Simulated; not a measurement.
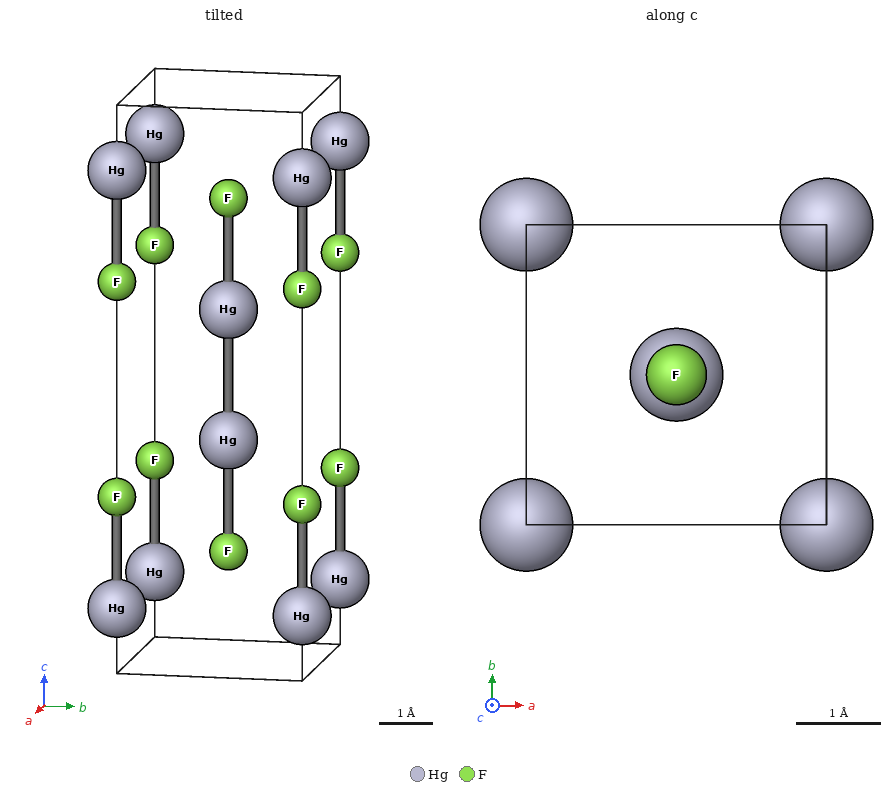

Shown here is a ball-and-stick view of the crystal, taken slightly off an axis and along the c axis. The edges of the conventional unit cell are marked.

HgF, space group I4/mmm (No. 139), a = 3.593 Å, b = 3.593 Å, c = 11.015 Å, α = 90.00°, β = 90.00°, γ = 90.00°. Its origin is a structure as deposited in the Crystallography Open Database. Earlier steps of the study may have refined or changed the cell and positions. It was run through an electronic-structure code as a DFT input.

This one geometry was computed with an electronic-structure code (DFT, plane waves, PAW) at four levels of theory: r2SCAN, PBE, LDA and PBE with spin-orbit coupling.

Q: Which level gives the highest pressure at this volume, and what does that say about its equilibrium volume?

A: Highest: PBE (5.4 GPa) and PBE with spin-orbit coupling (4.9 GPa), which points to the largest equilibrium volume. Lowest, with the smallest volume: LDA (-3.2 GPa). Levels within 0.5 GPa of each other can't be told apart.

Q: How does the band gap change with the level of theory?

A: LDA: a gap of 1.31 eV, indirect; PBE: a gap of 1.36 eV, indirect; PBE with spin-orbit coupling: a gap of 1.37 eV, indirect; r2SCAN: a gap of 1.58 eV, indirect.

Q: Collect the results in a table.

A:
| level | cutoff (eV) | k-mesh of the run's cell | gap (eV) | pressure (GPa) |
| --- | --- | --- | --- | --- |
| r2SCAN | 500 | 10×10×10 | 1.58 | 1.5 |
| PBE | 420 | 10×10×10 | 1.36 | 5.4 |
| LDA | 420 | 10×10×10 | 1.31 | -3.2 |
| PBE with spin-orbit coupling | 420 | 10×10×10 | 1.37 | 4.9 |

Gaps are taken on the k-mesh, the band path or extra points of each run.

Timing: 4 timed runs behind this (inputs of 4 atoms) needed 3.1 to 29 s of wall time each, on 2 threads (processor not recorded). Among them: LDA single point, 3.1 s; PBE band structure, 4.1 s; r2SCAN single point, 7.3 s. Launch command: `dft run input.yaml --threads 2 --pin off --max-ram 2211MiB --backend cpu --events-out ev --progress --plain --runs-dir out`. This isn't a like-for-like benchmark. The program was a development build.
